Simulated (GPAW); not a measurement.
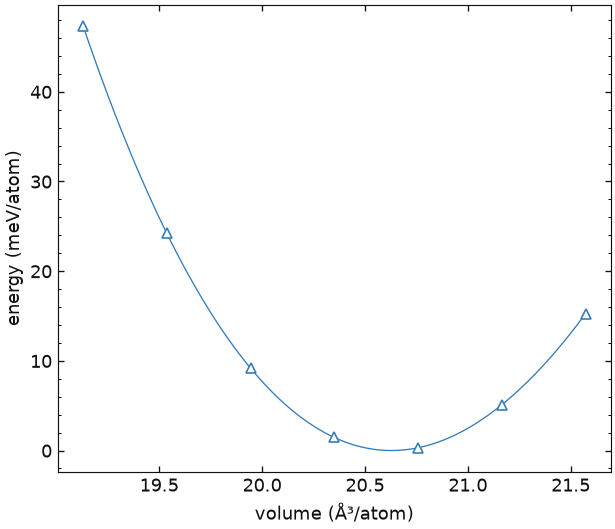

How it was computed, with GPAW 26.7.0: PAW DFT in plane waves, on a grid or in atomic orbitals, no spin polarisation; energies at scaled volumes of the given cell, shape and fractions fixed, counted from the fit's minimum, third-order Birch-Murnaghan fit. Level: PBE.

| setting | value |
| --- | --- |
| k mesh | 9×9×9 |
| occupations | Fermi–Dirac |
| smearing width | 0.05 eV |
| potentials | GPAW PAW data sets (gpaw data 1.2.1) |
| wave cutoff | 600 eV |
| program settings | basis pw |

Cell as given: a = 6.615 Å, b = 6.615 Å, c = 6.615 Å, α = 29.22°, β = 29.22°, γ = 29.22°; 3 atoms.

Figure. Energy against volume for TaS₂, space group R3m (No. 160).

A third-order Birch–Murnaghan fit gives V0 = 20.63 Å³/atom, B0 = 122 GPa and B′ = 4.2. The energy is 47.36 meV/atom at volume 19.13 Å³/atom and 15.24 meV/atom at 21.57 Å³/atom; the lowest computed point is at volume 20.76 Å³/atom (0.31 meV/atom), in a single well.

Keep in mind: shape and atomic fractions are frozen while scaling, which makes layered, chain and framework solids too stiff.

Run time: the PBE equation of state behind this (3 atoms in its input) needed 32 min of wall time on one thread of Arm Neoverse V1. The host was shared with other jobs.
